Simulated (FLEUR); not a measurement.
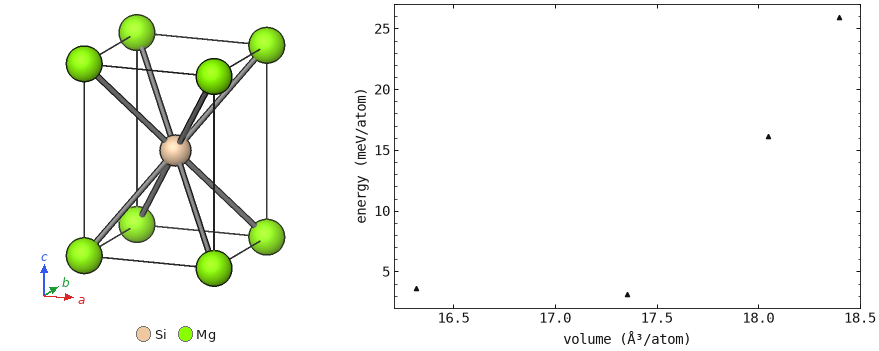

The figure shows the energy against volume for MgSi, space group P4/mmm (No. 123). The conventional cell is drawn beside the plot.

Starting cell:
```
Si Mg
1.0
     2.90839    0.00000    0.00000
     0.00000    2.90839    0.00000
     0.00000    0.00000    4.10343
Si Mg
1 1
Direct
  0.50000 0.50000 0.50000
  0.00000 0.00000 0.00000
```

Computed with FLEUR MaX-R8.1 (later development tree): all-electron LAPW DFT, no spin polarisation; energies at scaled volumes of the given cell, shape and fractions fixed, counted from the fit's minimum, third-order Birch-Murnaghan fit. Level: AM05.

- k mesh: 9×9×7
- occupations: Fermi–Dirac
- smearing width: 0.05 eV
- potentials: all electron
- program settings: basis FLAPW, kmax 4.1 1/bohr

The point at volume 16.66 Å³/atom is left out of the plot. What does the calculation give there?

```json
{"volume (Å³/atom)": "16.66", "energy (meV/atom)": "0.40"}
```

Limits of the calculation: the atomic fractions, and in a volume scan the shape, are frozen while scaling, which makes layered, chain and framework solids too stiff.
